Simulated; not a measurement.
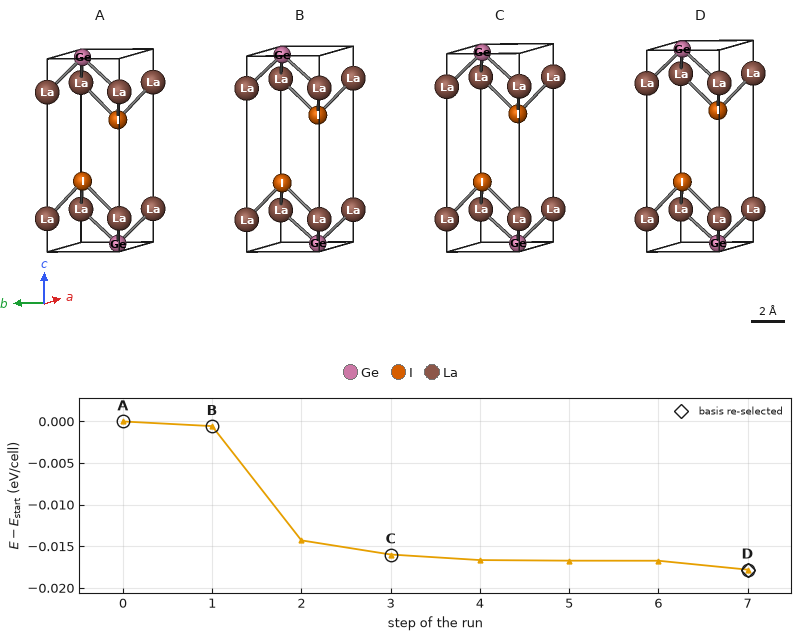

Frames of a relaxation of a crystal of LaGeI (set up in P-3m1), marked on the history of the run. The picture is a ball-and-stick view of the cell of the calculation, seen from a free direction.

The calculation used DFT PBE, scalar-relativistic, plane waves, PAW. (plane-wave cutoff 420 eV; k-point mesh 9 × 9 × 4; occupations gaussian; smearing width 0.05 eV; no spin polarisation; cell and atoms relaxed; force threshold 0.005 eV/Å; at most 80 steps)

What happens along the run?

Answer. Over 6 accepted moves (7 points after the start) the energy falls by 17.8 meV per cell of the calculation. The largest force component goes from 0.12 to 0.005 eV/Å. Pressure: 0.04 GPa at the start and −0.01 GPa at the end. The SCF was repeated once at an unchanged geometry on a basis and grid sized afresh for the cell, which shifted the energy by 1.1 meV per cell of the calculation at most. The largest moves relative to the cell, 0.23 Å, are those of I atoms. By element the largest moves are I 0.23 Å, La 0.11 Å, Ge 0.01 Å. The volume changes by +5.5 %, with a = b 4.420 → 4.444 Å (+0.5 %), c 11.960 → 12.488 Å (+4.4 %). Among the contacts that change: Ge–Ge 2.562 → 2.577 Å, I–La 3.320 → 3.313 Å, Ge–La 3.348 → 3.356 Å, Ge–La 3.210 → 3.204 Å. The space group stays P-3m1 (No. 164). The run took 36 s on 8 threads of Intel(R) Xeon(R) Platinum 8259CL CPU @ 2.50GHz (Skylake/Cascade Lake) (shared host), peak memory 1.2 GiB. Energy changes below include the shifts from bases selected anew. From step 0 to 1: I atoms move most (0.17 Å), volume +3.0 %, energy −0.6 meV per cell of the calculation. From step 1 to 3: La atoms move most (0.02 Å), volume +0.8 %, energy −15.4 meV per cell of the calculation. From step 3 to 7: I atoms move most (0.07 Å), volume +1.6 %, energy −1.8 meV per cell of the calculation.

Limits of the set-up: without a dispersion correction the spacing of layers or molecules that only dispersion holds together is unreliable.
